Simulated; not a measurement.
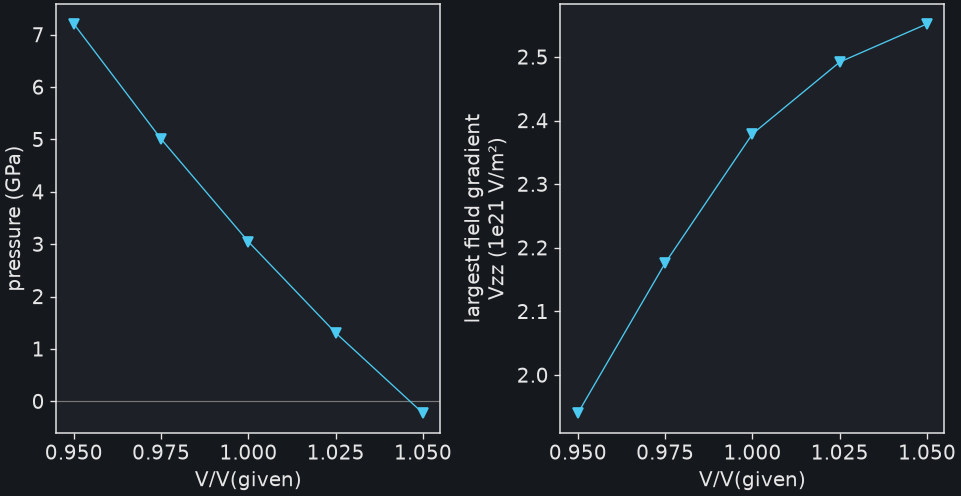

The picture above shows the pressure and largest field gradient Vzz against V/V(given) for Sb, space group P6_3/mmc (No. 194).

Structure:
```xyz
2
Lattice="3.3690 0.0000 0.0000 -1.6845 2.9176 0.0000 0.0000 0.0000 5.3300" Properties=species:S:1:pos:R:3 pbc="T T T"
Sb    0.0000    1.9451    1.3325
Sb    1.6845    0.9725    3.9975
```

Calculation: periodic Kohn-Sham DFT of a crystal at fixed atoms, scaled to the stated factor times the given cell; pressure positive in compression. Level: PBE.

- method: frozen-core PAW
- relativity: scalar
- k mesh: 12×12×7
- occupations: Fermi–Dirac
- smearing width: 0.03 eV
- wave cutoff: 420 eV
- PAW set: soft_2

V(given) is 26.20 Å³/atom.

Give the values behind the plot as a table.

| V/V(given) | pressure (GPa) | largest field gradient Vzz (1e21 V/m²) |
| --- | --- | --- |
| 0.950 | 7.206 | 1.940 |
| 0.975 | 5.007 | 2.176 |
| 1.000 | 3.047 | 2.379 |
| 1.025 | 1.306 | 2.492 |
| 1.050 | −0.228 | 2.552 |

Note: field gradient without spin-orbit coupling on heavy atoms; no gap: field gradients move with the k mesh; no spin-orbit coupling on heavy atoms; shape and atomic fractions are frozen while scaling, which makes layered, chain and framework solids too stiff.

Run times: 5 timed runs behind this (inputs of 2 atoms) took 3.5 to 14 s of wall time each (median 3.7 s), on one thread (processor not recorded). The program was a development build.
